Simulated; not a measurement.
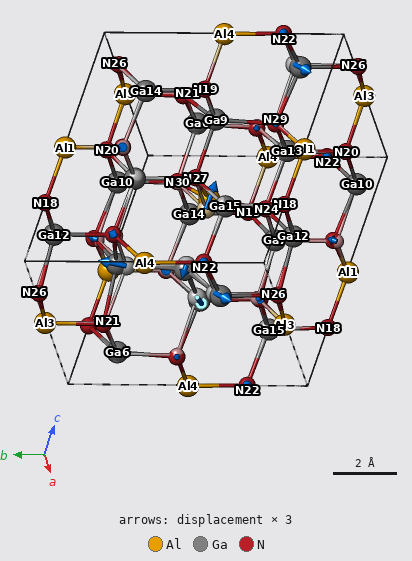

A relaxation of a defect cell of composition Al$_{4}$Ga$_{13}$N$_{15}$. The starting structure is drawn faded, the final one solid; blue arrows show the displacements, magnified 3 times.

Style: ball-and-stick. Shown: the cell of the calculation (origin shifted), from a free direction.

Case: Ga on a N site (e), charge +0, atoms relaxed at the host's cell.

Computed with DFT PBEsol, scalar-relativistic, plane waves, PAW. Settings: plane-wave cutoff 420 eV; k-point mesh 2 × 2 × 2; occupations gaussian; smearing width 0.01 eV; mesh shifted by (0.5, 0.5, 0.5); no spin polarisation; atoms relaxed in a fixed cell; force threshold 0.025 eV/Å; at most 45 steps.

**Describe the change and its energy.**

The largest move is that of an Al atom, 0.33 Å along +c. Largest moves by element: Al 0.33 Å, Ga 0.31 Å, N 0.12 Å. The cell doesn't change. Among the contacts that change: Al–Ga 1.896 → 2.375 Å, Ga–Ga 1.948 → 2.211 Å, Al–N 1.896 → 1.847 Å, Ga–N 1.948 → 1.910 Å. Among the angles between lasting bonds that change: Ga–Ga–N 111.6° → 98.3°, Al–N–Ga 110.6° → 101.5°, Al–N–Ga 110.6° → 101.5°. Over 8 accepted moves (10 points after the start) the energy falls by 4.831 eV per cell of the calculation. Largest force component: 5.8 eV/Å at the start, 0.016 eV/Å at the end. The line search rejected the trial steps at points 8, 9 of the run, counted from 0.

Limits of the set-up: the periodic images lie only 7.7 Å apart, so the values are limited by the cell's size.

Run time: the PBEsol relaxation behind this (32 atoms in its input) took 87 s of wall time on 4 threads of Arm Neoverse V1, with a peak memory of 0.91 GiB. Command: `dft run input.yaml --threads 4 --pin off --max-ram 10240MiB --backend cpu --events-out ev --progress --plain --runs-dir out`. The machine was shared with other jobs. The program was a development build.
